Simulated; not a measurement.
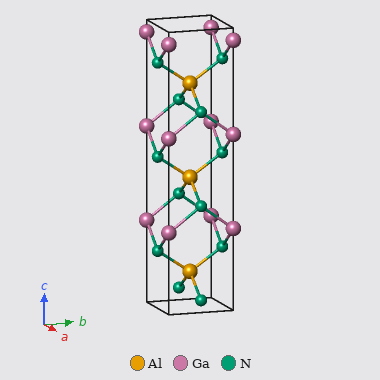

Three computed energy maps of cells of AlGaN₂. The picture above is the structure of the first map.

Map 1

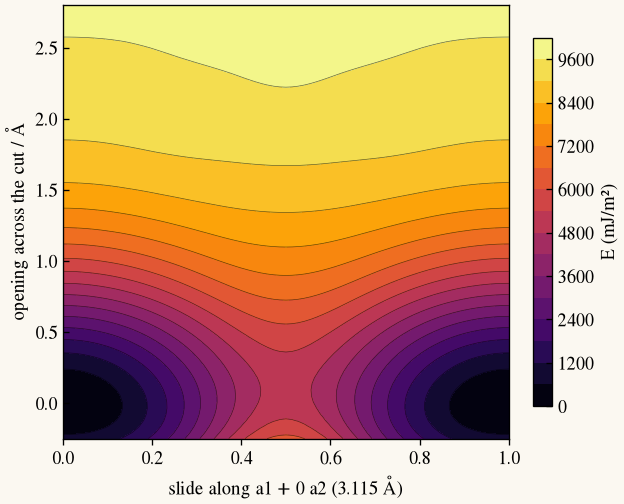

AlGaN2 (P-4m2, No. 115; 12 atoms in the cell). Rigid slide and opening across a plane, one cut a cell; the plane is (0 0 1) of the conventional cell, and the faces at the cut hold Ga and N. The first coordinate is: slide along a1 + 0 a2 (3.115 Å); the second: opening across the cut. Nothing is relaxed (rigid halves). The scan uses an 8 × 6 grid; 30 points were computed and 18 follow by symmetry. Points are written as (first, second). Energies: mJ/m², counted from the lowest grid point. The band gap closes in part of the range. Theory: DFT LDA, scalar-relativistic, plane waves, PAW. Settings: cutoff 520 eV, k-mesh 7×7×2 in the order of the run's cell vectors, gaussian smearing 0.05 eV, no spin polarisation.

The picture shows filled contours. Between grid points the surface is interpolated.

Map 2

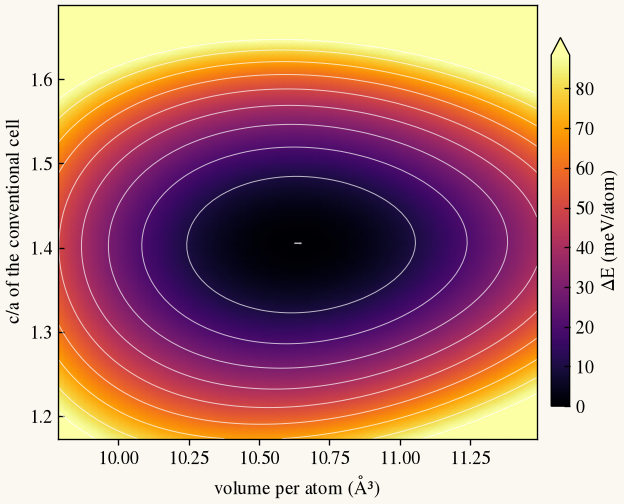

AlGaN2 (P-4m2, No. 115; 4 atoms in the cell). The energy is mapped over volume and the cell's shape. First axis: volume per atom. Second axis: c/a of the conventional cell. Relaxed at each point: the atoms inside the fixed cell. The scan uses a 5 × 5 grid. Points are written as (first, second). Energies are in meV/atom, from the lowest grid point. The calculation used DFT LDA, scalar-relativistic, plane waves, PAW. Settings: cutoff 520 eV, k-mesh 8×8×6 in the order of the run's cell vectors, gaussian smearing 0.05 eV, no spin polarisation.

The picture shows a smooth colour map with a few white contour lines, one colour for all values above the top of the scale. Between grid points the surface is interpolated.

Map 3

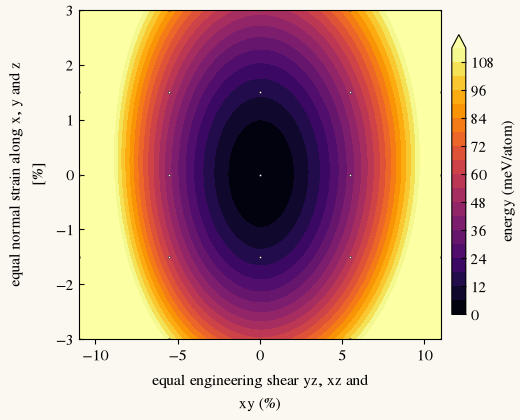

AlGaN2 (P-4m2, No. 115; 4 atoms in the cell). The energy is mapped over two homogeneous strains (x along [1 0 0], y along [0 1 0], z along [0 0 1] of the conventional cell). First axis: equal engineering shear yz, xz and xy. Second axis: equal normal strain along x, y and z. Relaxed at each point: the atoms inside the fixed cell. Grid: 5 × 5 points. Points are written as (first, second). Energies are in meV/atom, from the lowest grid point. These are results of DFT LDA, scalar-relativistic, plane waves, PAW, not measurements. Settings: cutoff 520 eV, k-mesh 8×8×6 in the order of the run's cell vectors, gaussian smearing 0.05 eV, no spin polarisation.

The picture shows filled contours, dots at the grid points, one colour for all values above the top of the scale. Between grid points the surface is interpolated.

Question: What does each map show?

Answer: Map 1: The lowest grid point is at (0.000, 0.00 Å). No other kind of well shows on this grid. The highest grid point, (0.500, 2.80 Å), lies 10014 mJ/m² above the lowest. On the interpolated surface the easiest way out of the lowest well to its copy in the next cell or period passes a barrier of about 5000 mJ/m².
Map 2: The lowest grid point is at (10.64 Å³, 1.407). No other kind of well shows on this grid. The highest grid point, (11.49 Å³, 1.688), lies 177 meV/atom above the lowest. Round the minimum the two coordinates are nearly uncoupled. The gap on the k-mesh is 3.1 eV at the lowest point and runs from 1.9 to 3.4 eV over the map.
Map 3: The lowest grid point is at (0.0 %, 0.0 %). It is the only kind of minimum in the scanned range. The highest grid point, (−11.0 %, −3.0 %), lies 267 meV/atom above the lowest. Round the minimum the two coordinates are nearly uncoupled. The gap on the k-mesh is 3.1 eV at the lowest point and runs from 1.3 to 3.3 eV over the map.

Question: Maps 1, 2, 3 start from a relaxed reference structure. Do they show a way to lower its energy?

Answer: No. In each of them the reference is the lowest point, within the accuracy of the grid, so it is stable against the distortions scanned (other distortions weren't tried).

PAW datasets: the set soft_1.

Timing: 3 timed runs behind this (inputs of 4 to 12 atoms) took 5.8 to 19 min of wall time each, on 1 to 2 threads of AMD EPYC 7R43 (Zen 3) or Arm Neoverse N1. Launch command of the longest: `dft run input.yaml --threads 2 --pin off --max-ram 4096MiB --backend cpu --events-out ev --progress --plain --runs-dir out`. The hosts were shared, so the times are rough. The program was a development build.
